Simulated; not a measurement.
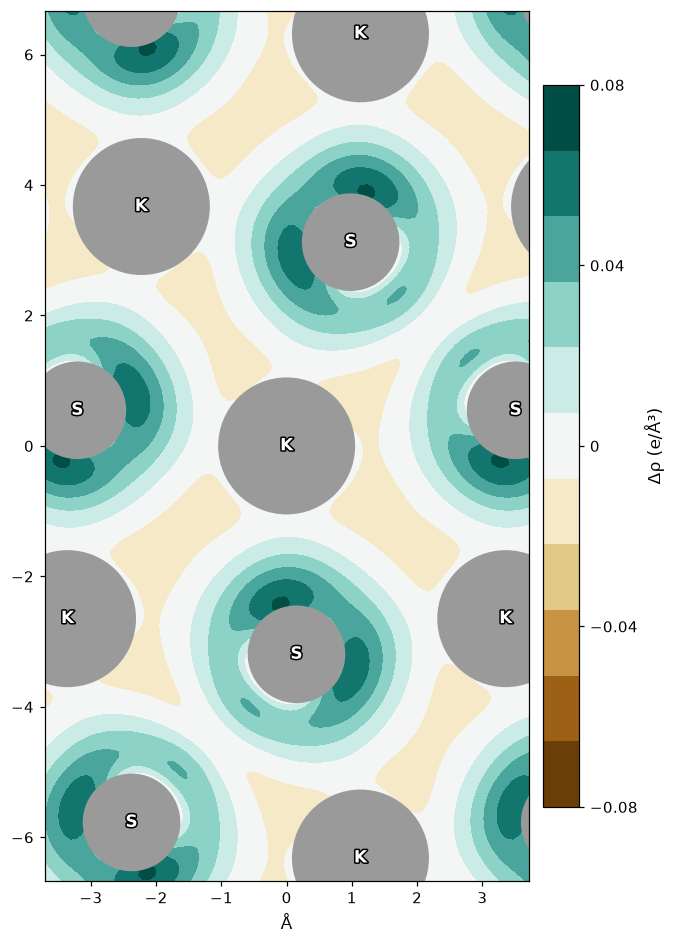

Figure 1: K$_{2}$ZnS$_{2}$. Density of the crystal less the sum of free-atom densities: a map on the (001) plane of the conventional cell, with grey discs over the atomic cores. Cores are masked to 1.0 Å (K), 0.8 Å (Zn) and 0.7 Å (S).

Space group Ibam. The cell comes from a database of computed structures, not from a measurement.

Computed with DFT PBEsol, scalar-relativistic, plane waves, PAW.

In a PAW calculation such maps are meaningful between the atoms, not at the nuclei.

Input

```
crystal:
  lattice:
    - [0.0, 0.0, 6.16898228]
    - [6.71768762, 0.0, 0.0]
    - [-3.35884381, 6.31744022, -3.08449114]
  atoms:
    - { symbol: K, position: [0.35477263, 0.52054935, 0.70954526] }
    - { symbol: K, position: [0.64522737, 0.47945065, 0.29045474] }
    - { symbol: K, position: [0.85477262, 0.1889959, 0.70954524] }
    - { symbol: K, position: [0.14522737, 0.8110041, 0.29045475] }
    - { symbol: Zn, position: [0.25, 0.0, 0.0] }
    - { symbol: Zn, position: [0.75, 0.0, 0.0] }
    - { symbol: S, position: [0.60199962, 0.91379057, 0.20399924] }
    - { symbol: S, position: [0.39800038, 0.08620943, 0.79600076] }
    - { symbol: S, position: [0.10199962, 0.29020867, 0.20399924] }
    - { symbol: S, position: [0.89800038, 0.70979133, 0.79600076] }
basis:
  ecutwfc: 500
  fft_grid_basis: typed
kpoints:
  mp_grid: { grid: [6, 6, 6] }
hamiltonian:
  xc: pbesol
  pseudopotentials: { kind: paw }
scf:
  occupations: { method: gaussian, width: 0.05 }
output:
  forces: true
  stress: true
  eigenvalues: true
  bader: true
  write_density: true
  volumetric_format: npy
  elf: true
```

Launched as:

```sh
dft run input.yaml --threads 2 --pin off --max-ram 4096MiB --backend cpu --events-out ev --progress --plain --runs-dir out
```

The picture shows the conventional cell (a = 6.72 Å, b = 12.63 Å, c = 6.17 Å, α = 90.00°, β = 90.00°, γ = 90.00°).

Q: Read the map: where is density gained and where lost?

A: S–Zn (2.37 Å): Δρ is +0.07 e/Å³ at the midpoint, with a peak of 0.09 e/Å³ 1.0 Å from S: bond charge of a polar bond (this contact isn't in the plane drawn). K–S (3.20 Å): Δρ is +0.018 e/Å³ at the midpoint, so little or no bond charge builds up halfway. K–Zn (3.28 Å): Δρ is −0.015 e/Å³ at the midpoint (this contact isn't in the plane drawn). Over the whole cell, outside the masked cores, the largest gain, 0.09 e/Å³, lies 1.0 Å from a sulfur nucleus and 1.4 Å from a zinc one, and the largest loss lies at the edge of the masked core of Zn. The rearranged charge, half the integral of |Δρ|, is about 0.20 e an atom. Bader charges: K +0.79, Zn +0.77 and S −1.17 e.

Q: Does the calculation give a gap?

A: It is gapped, with a Kohn–Sham gap of 2.6 eV on the k-point mesh.

Run time: 110 s on 2 threads of Arm Neoverse N1, on a shared host, peak memory 0.92 GiB.
